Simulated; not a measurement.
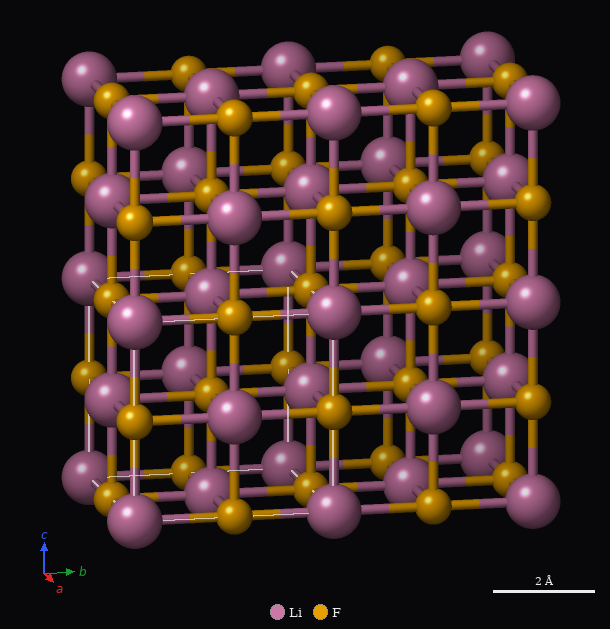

Crystal structure, ball-and-stick style, seen slightly off an axis. 1×2×2 cells are drawn; the solid outline is the conventional unit cell.

LiF, space group Fm-3m (No. 225), a = 4.07 Å, b = 4.07 Å, c = 4.07 Å, α = 90.00°, β = 90.00°, γ = 90.00°.

Calculation details: DFT PBE, scalar-relativistic, plane waves, PAW; wavefunction cutoff 420 eV, k-points about 0.27 Å⁻¹ apart, Gaussian smearing of 0.02 eV, no spin polarisation.

> What is the band gap, if any?

An insulator at this level, with a gap of 8.83 eV, direct.

It goes back to a structure as deposited in the Crystallography Open Database. Earlier steps of the study may have refined or changed the cell and positions. The program was used for an electronic-structure calculation on it.

Cost: a run of the calculation behind this (2 atoms in its input, 2 SCF iterations) took 1.3 s (wall time) on one thread of Arm Neoverse V1. The host was shared, so the time is rough. The program was a development build.
